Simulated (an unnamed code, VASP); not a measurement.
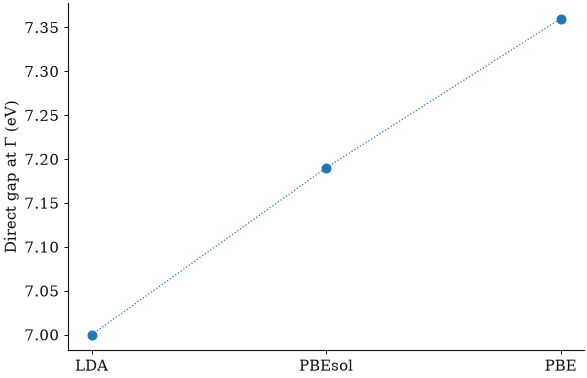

Direct gap at Γ, by several methods on one cell of cubic perovskite-type KMgF₃, space group Pm-3m (No. 221), 5 atoms in the cell, volume scaled by a factor 1.04; cubic a = 4.038 Å. All runs are without spin-orbit coupling and carry no moments. The smallest gap is indirect or lies off these points.

How do the methods rank at Γ?

Answer. From low to high: LDA 7.00, PBEsol 7.19, PBE 7.36 eV.

```
method  program  Γ (eV)
   LDA     VASP    7.00
PBEsol  unnamed    7.19
   PBE  unnamed    7.36
```

Settings. LDA: VASP PAW LDA potentials, release 64 (K_sv, Mg, F_h), 7×7×7 k mesh in the self-consistent step, 900 eV cutoff, Gaussian smearing of 0.1 eV (VASP 6.6.1). PBEsol: unnamed-code PAW, 7×7×7 k mesh, 420 eV cutoff, Fermi-Dirac smearing of 0.05 eV (unnamed code). PBE: unnamed-code PAW, 7×7×7 k mesh, 420 eV cutoff, Fermi-Dirac smearing of 0.05 eV (unnamed code).

The runs come from different programs, which adds differences of its own. LDA, GGA and most meta-GGA functionals understate gaps. PBEsol: the PAW data sets were made with another functional. Over all k points computed the smallest gap is 6.69 eV in LDA, 6.90 eV in PBEsol and 7.08 eV in PBE, and a mesh with an odd division can miss a smaller one.

Wall times: PBEsol single point in the unnamed code, 0.66 s on 2 threads of Intel Xeon 6975P-C (Granite Rapids); PBE single point in the unnamed code, 1 s on 2 threads of Intel Xeon Platinum 8375C (Ice Lake). Each time covers all that its run computed. The hosts were shared, so the times are rough. The unnamed code was a development build.
